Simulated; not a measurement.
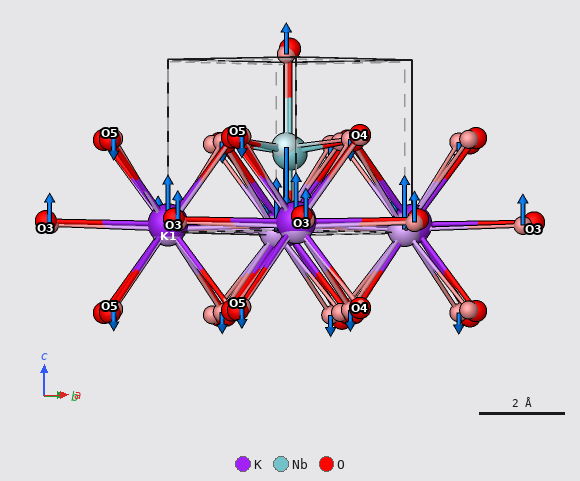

Crystalline KNbO₃ (set up in P4mm) in its unrelaxed database cell, drawn pale, and a changed version of it, drawn solid. The blue arrows show how the atoms are displaced (without the part that the change of the cell carries along), magnified 10 times. Besides, the cell is strained by +6.5 % along b, +1.4 % along c, −0.5 % along a (volume +7.4 %). Style: ball-and-stick. Shown: the cell of the calculation, from a free direction.

The calculation used DFT PBEsol, scalar-relativistic, plane waves, PAW. Set-up: plane-wave cutoff 420 eV; k-point mesh 8 × 8 × 8; occupations gaussian; smearing width 0.02 eV; no spin polarisation.

### How are the atoms displaced, and what does the calculation give?

Atoms are displaced by up to 0.16 Å (root mean square over those that move 0.11 Å) relative to the cell: K 0.13 Å along +c, Nb 0.16 Å along −c. No relaxation follows. The energy rises by 200 meV per atom. The pressure goes from −2.1 to 0.6 GPa. The principal stresses (compression positive) are 24.1 GPa along c, −4.1 GPa along a, −18.1 GPa along b. The largest force is 7.8 eV/Å, on the Nb atom, along +c. The forces mostly point back along the displacements (cosine −0.79). The gap on the k-mesh: 1.53 eV before, 1.35 eV after. Some distances before and after: Nb–O 2.210 → 2.477 Å, K–O 2.786 → 2.888 to 3.026 Å, Nb–O 1.853 → 1.641 Å, Nb–O 2.005 → 2.007 to 2.152 Å. The space group (tolerance 0.01 Å) goes from P4mm (No. 99) to P2 (No. 3).

Time and hardware: of two timed runs behind this (PBEsol single point; inputs of 5 atoms), the shorter needed 11 s of wall time and the longer 24 s, on one thread (processor not recorded). The program was a development build.
